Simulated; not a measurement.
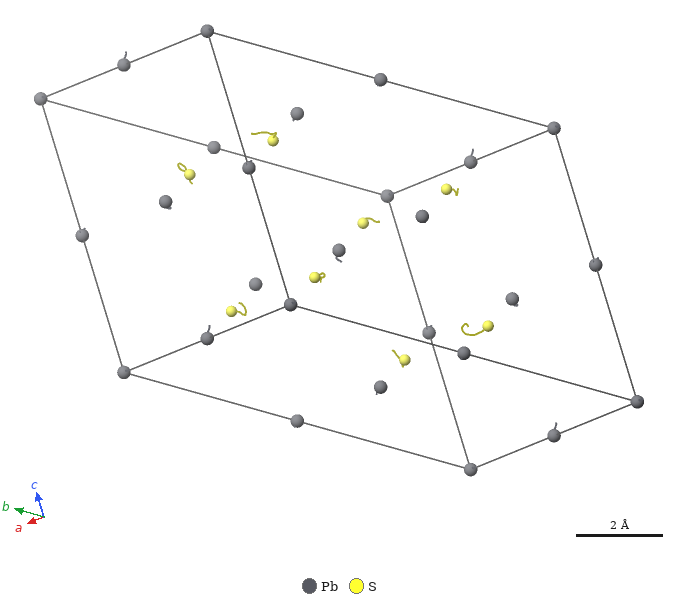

First-principles dynamics of a 16-atom cell of PbS (set up in Fm-3m), 114 fs long. Lines trace each atom's path, in the colour of its element; spheres stand at the starting positions. Seen from a free direction in the reduced simulation cell.

Theory: DFT PBE+D3(BJ), scalar-relativistic, plane waves, PAW. Run with plane-wave cutoff 420 eV; k-point mesh 2 × 2 × 2; Fermi-Dirac smearing 0.103 eV; volume 1.04 times that of the reference cell; Langevin thermostat (NVT); set temperature 1200 K; time step 3 fs; friction 0.02 per fs.

### What do the traces tell about the motion?

Root-mean-square distances from the starting positions over the second half, with the common drift of all atoms taken out: S 0.35 Å, Pb 0.21 Å. The run lasts only 114 fs, too short to tell vibration from diffusion. Over the second half the temperature averages 1272 K (spread ±120 K). The potential energy still changes at the end, so equilibrium isn't shown. The potential energy in the second half lies on average 106 meV per atom above the first frame. The mean pressure there is 1.1 GPa.

The run took about 7 core-minutes on a shared host.
